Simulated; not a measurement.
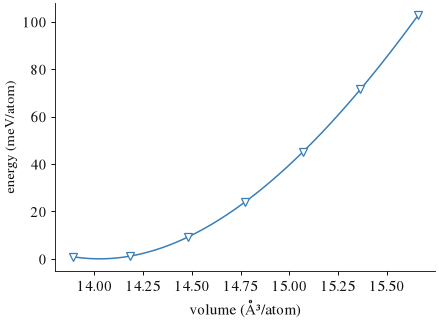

Plotted: energy against volume for AlPt, space group Pm-3m (No. 221).

Starting cell:
```
CELL_PARAMETERS angstrom
3.09155 0.00000 0.00000
0.00000 3.09155 0.00000
0.00000 0.00000 3.09155
ATOMIC_POSITIONS crystal
Pt 0.50000 0.50000 0.50000
Al 0.00000 0.00000 0.00000
```

Method: plane-wave DFT, no spin polarisation; energies at scaled volumes of the given cell, shape and fractions fixed, counted from the fit's minimum, third-order Birch-Murnaghan fit. Level: LDA.

```
       setting        value
        k mesh        9×9×9
   occupations  Fermi–Dirac
smearing width      0.05 eV
    potentials   built-in PAW
   wave cutoff       420 eV
density cutoff      1680 eV
```

This calculation gives: equilibrium volume 14.03 Å³/atom and bulk modulus 214 GPa.

Now the level changes from LDA to PBEsol. What happens?

The equilibrium volume rises from 14.03 to 14.33 Å³/atom (+2.1 %) and the bulk modulus falls from 214 to 202 GPa (−5.6 %).

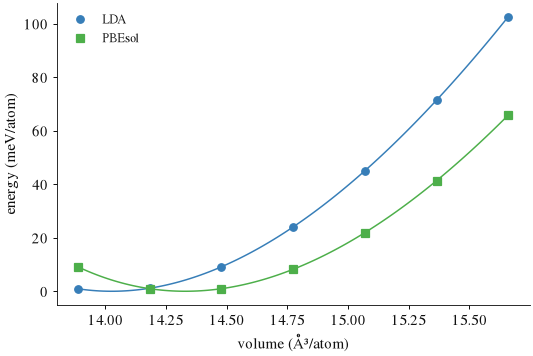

The two results together.

For both, limits of the calculation: spin-orbit coupling left out, heavy elements.

V0 and the bulk modulus come from third-order Birch–Murnaghan fits.

Wall time of the runs with 2 atoms in the input: LDA single point (7 runs), 0.62 to 0.9 s each; PBEsol single point (7 runs), 0.65 to 0.97 s each; LDA equation of state, 5 s; PBEsol equation of state, 5.7 s. They ran on 2 threads of AMD EPYC 7R13 (Zen 3). This isn't a like-for-like benchmark. The hosts were shared, and the program was a development build.
